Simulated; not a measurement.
A series of calculations on SnPt

Part 1: Relaxation

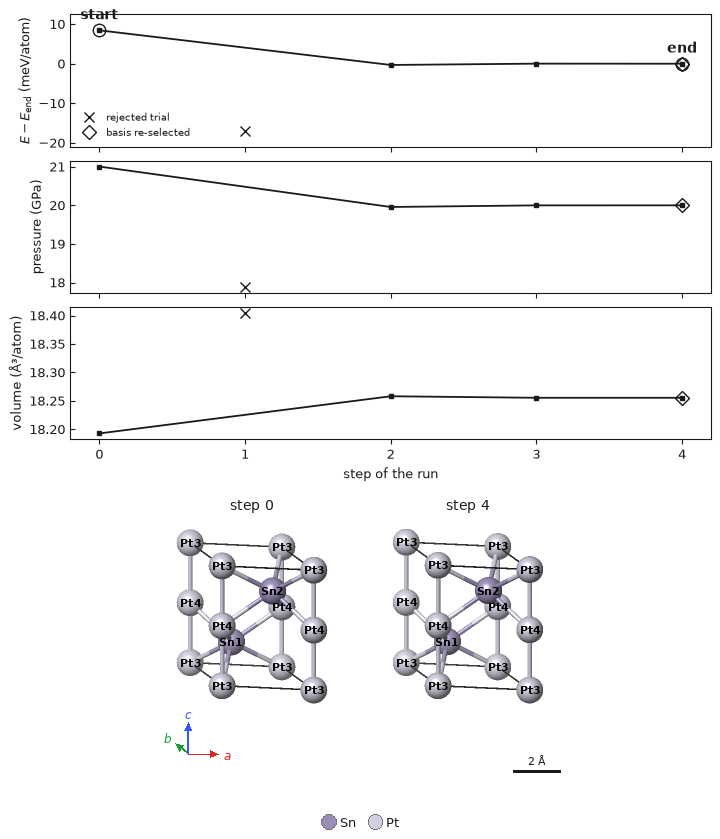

First and last geometry of a relaxation of a crystal of SnPt (set up in P6_3/mmc), with the history of the run. Style: ball-and-stick. Shown: the cell of the calculation, slightly off an axis.

Case: relaxed at 20 GPa.

Computed with DFT r2SCAN, scalar-relativistic, plane waves, PAW. Settings: plane-wave cutoff 500 eV; k-point mesh 12 × 12 × 8; occupations gaussian; smearing width 0.1 eV; target pressure 20 GPa; no spin polarisation; cell and atoms relaxed; force threshold 0.008 eV/Å; at most 50 steps.

Read the history and describe the run.

It converged. After 2 accepted moves (4 points after the start) the energy has fallen by 8.4 meV per atom. With the target pressure of 20 GPa, the enthalpy E + pV changes by −0.6 meV per atom. All forces vanish by symmetry, so only the cell relaxes. Pressure: 21.00 GPa at the start and 20.00 GPa at the end. The line search rejected the trial step at point 1 of the run, counted from 0. At 1 point the geometry stayed and the basis and grid were re-selected for the new cell (energy shift of less than 0.05 meV per atom at most each time). No atom moves by more than 0.005 Å relative to the cell. The volume changes by +0.3 %, with a = b 3.979 → 3.975 Å (−0.1 %), c 5.309 → 5.337 Å (+0.5 %). Some distances before and after: Pt3–Pt4 2.654 → 2.669 Å. The space group stays P6_3/mmc (No. 194).

Part 2: Relaxation

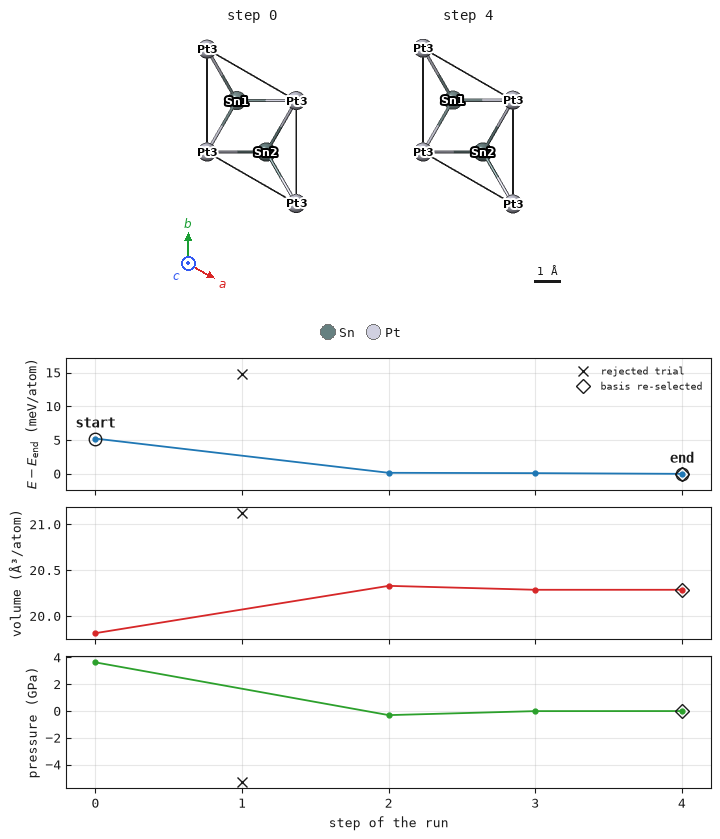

First and last geometry of a relaxation of a crystal of SnPt (set up in P6_3/mmc), with the history of the run. Style: ball-and-stick. Shown: the cell of the calculation, along the c axis.

These are results of DFT r2SCAN, scalar-relativistic, plane waves, PAW, not measurements. Settings: plane-wave cutoff 500 eV; k-point mesh 12 × 12 × 8; occupations gaussian; smearing width 0.1 eV; no spin polarisation; cell and atoms relaxed; force threshold 0.005 eV/Å; at most 80 steps.

> Did the run converge, and what did it change?

It converged. The atoms keep their places relative to the cell (all moves are under 0.005 Å). The volume changes by +2.4 %, with a = b 4.101 → 4.137 Å (+0.9 %), c 5.441 → 5.475 Å (+0.6 %). Near-neighbour distances that change, for instance: Pt–Sn 2.731 → 2.753 Å, Pt–Pt 2.720 → 2.737 Å. The space group stays P6_3/mmc (No. 194). The energy falls by 5.2 meV per atom in 2 accepted moves (4 points after the start). All forces vanish by symmetry, so only the cell relaxes. The pressure goes from 3.63 to 0.00 GPa. The line search rejected the trial step at point 1 of the run, counted from 0. The SCF was repeated once at an unchanged geometry on a basis and grid sized afresh for the cell, which shifted the energy by 0.1 meV per atom at most.

Part 3: A change

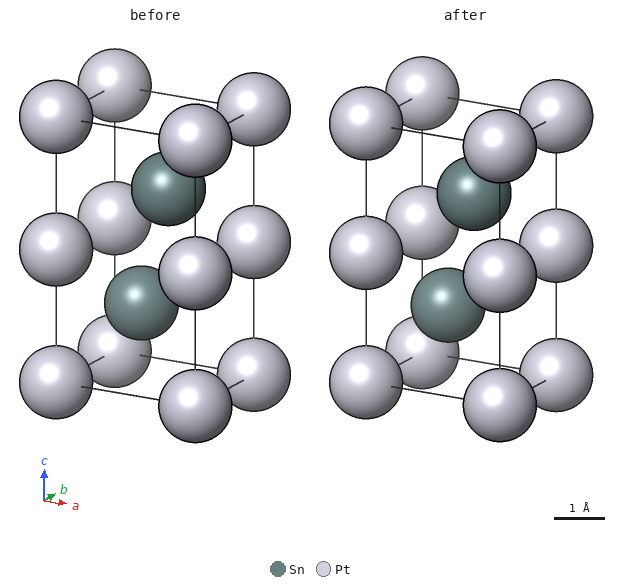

Left: a crystal of SnPt (set up in P6_3/mmc). Right: the same structure after one change, at the same scale. A spheres-only model of the cell of the calculation, seen slightly off an axis.

These are results of DFT r2SCAN, scalar-relativistic, plane waves, PAW, not measurements. Set-up: plane-wave cutoff 500 eV; k-point mesh 12 × 12 × 8; occupations gaussian; smearing width 0.1 eV; no spin polarisation.

The crystal is put under a hydrostatic pressure of 20 GPa. Cell and atoms are relaxed at that pressure.

Q: How do the computed properties respond?

A: Energy change: +114 meV per atom. The pressure goes from 0.0 to 20.0 GPa. The volume changes by −10.0 %, with a = b 4.137 → 3.975 Å (−3.9 %), c 5.475 → 5.337 Å (−2.5 %). The atoms keep their places relative to the cell (all moves are under 0.005 Å). Among the bonded contacts that change: Pt–Sn 2.753 → 2.654 Å, Pt–Pt 2.737 → 2.669 Å. The space group stays P6_3/mmc (No. 194).

Part 4: Series

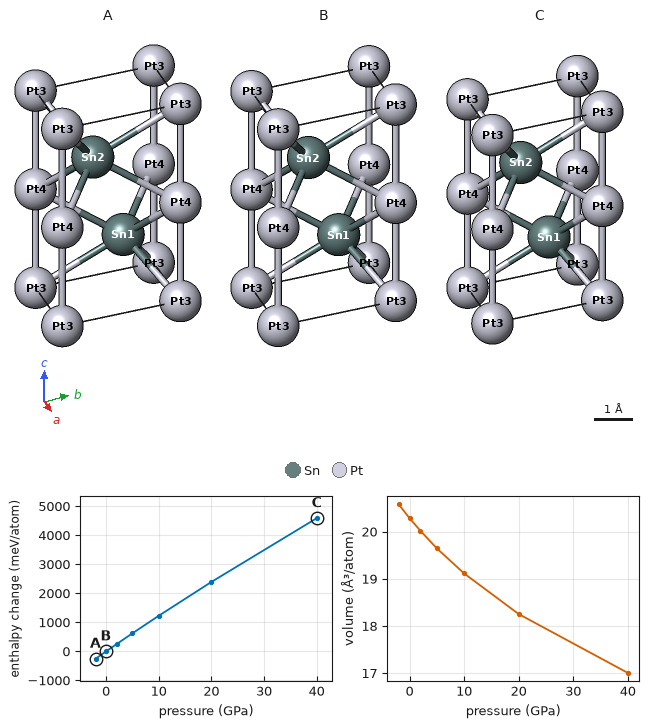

Members of a series of calculations on a crystal of SnPt (set up in P6_3/mmc), marked on the first curve. The picture is a ball-and-stick view of the cell of the calculation, seen slightly off an axis.

Method: DFT r2SCAN, scalar-relativistic, plane waves, PAW. Settings: plane-wave cutoff 500 eV; k-point mesh 12 × 12 × 8; occupations gaussian; smearing width 0.1 eV; no spin polarisation.

Describe the series.

Answer. The structure is relaxed at several pressures. A (pressure −2.0 GPa): enthalpy change −255 meV/atom, volume 20.58 Å³ per atom. B (pressure 0.0 GPa): enthalpy change 0.0 meV/atom, volume 20.29 Å³ per atom. C (pressure 40.0 GPa): enthalpy change 4588 meV/atom, volume 17.01 Å³ per atom. The rest compares A with C. Cell: a = b 4.160 → 3.869 Å (−7.0 %), c 5.494 → 5.248 Å (−4.5 %). Volume −17.4 %. Near-neighbour distances before and after: Pt–Sn 2.767 → 2.591 Å, Pt–Pt 2.747 → 2.624 Å.

Timing: 7 of the runs behind this (inputs of 4 atoms) took 2.5 to 3.6 min of wall time each (median 2.7 min), on one thread of Arm Neoverse V1. For example: r2SCAN cell relaxation, 3.6 min. Launch command: `dft run input.yaml --threads 1 --pin off --max-ram 2560MiB --backend cpu --events-out ev --progress --plain --runs-dir out`. The hosts were shared, so the times are rough. The program was a development build.
